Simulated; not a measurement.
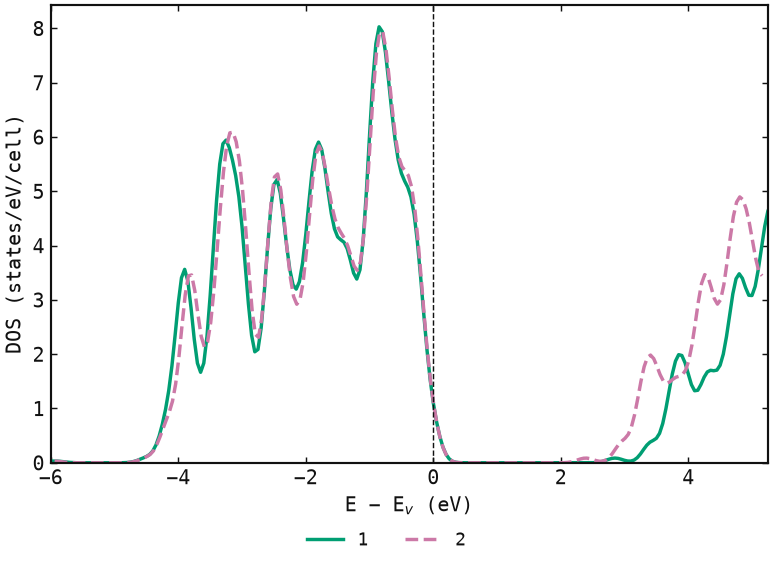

Total densities of states of ZrPbO3, space group Pm-3m (No. 221), 5 atoms in the cell, by two methods on the same cell. The curves are built from the levels of the k mesh with Gaussians 0.3 eV wide, which also blur the band edges. Each is counted from its own valence-band top.

**Which curve is which? The methods: PBE, r2SCAN.**

1 is r2SCAN; 2 is PBE. r2SCAN gives a gap of 2.85 eV and PBE gives a gap of 2.39 eV.

Settings. r2SCAN: DFT, r2SCAN, plane waves, PAW, no spin polarisation, 6×6×6 k mesh, 500 eV cutoff. PBE: DFT, PBE, plane waves, PAW, no spin polarisation, 6×6×6 k mesh, 420 eV cutoff, Fermi-Dirac smearing of 0.02 eV.

Spin-orbit coupling is left out, which matters for Pb.

Run times: of two timed runs behind this (inputs of 5 atoms), the shorter took 1.2 s of wall time and the longer 2.5 s, on 4 threads of Intel Xeon Platinum 8259CL (Skylake/Cascade Lake). The hosts were shared with other jobs. The program was a development build.
